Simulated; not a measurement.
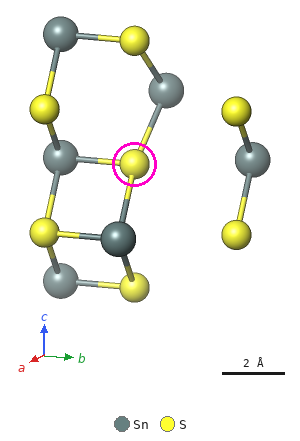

Perfect SnS. The picture is a ball-and-stick view of the atoms within 5.4 Å of one point, in a slice 4.2 Å thick across the line of sight, seen slightly off an axis.

Level of theory: DFT PBE, scalar-relativistic, plane waves, PAW. (plane-wave cutoff 420 eV; k-point mesh 2 × 2 × 2; occupations gaussian; smearing width 0.02 eV; collinear spin) The cell is small and the k-mesh coarse, so the numbers are rough. The axes drawn are those of the host's conventional cell.

A sulfur atom is replaced by phosphorus at the ringed place, in charge state 0. The supercell has 48 sites, and the atoms are relaxed at the host's cell.

How do the neighbours respond?

Answer. In the host the S atom has 5 Sn at 2.60 to 2.93 Å; the P atom ends with 5 Sn at 2.64 to 2.80 Å. Of the host's atoms, a tin atom moves furthest from its site, by 0.13 Å. Relaxing the atoms from the host's sites lowers the energy by 0.18 eV. At a tolerance of 0.02 Å the relaxed supercell has space group Imm2.

The relaxed defect, seen from the same direction:

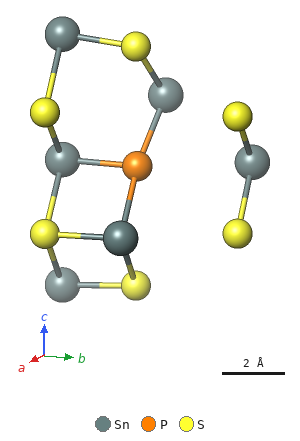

Wall-clock times with 48 atoms in the input, where recorded: PBE single point, 51 s on 4 threads of Arm Neoverse V1; PBE relaxation, 14 min on 4 threads of Intel Xeon Platinum 8259CL (Skylake/Cascade Lake). The times give a sense of scale, and aren't a controlled comparison. The machines were shared, so the times are rough. The program was a development build.
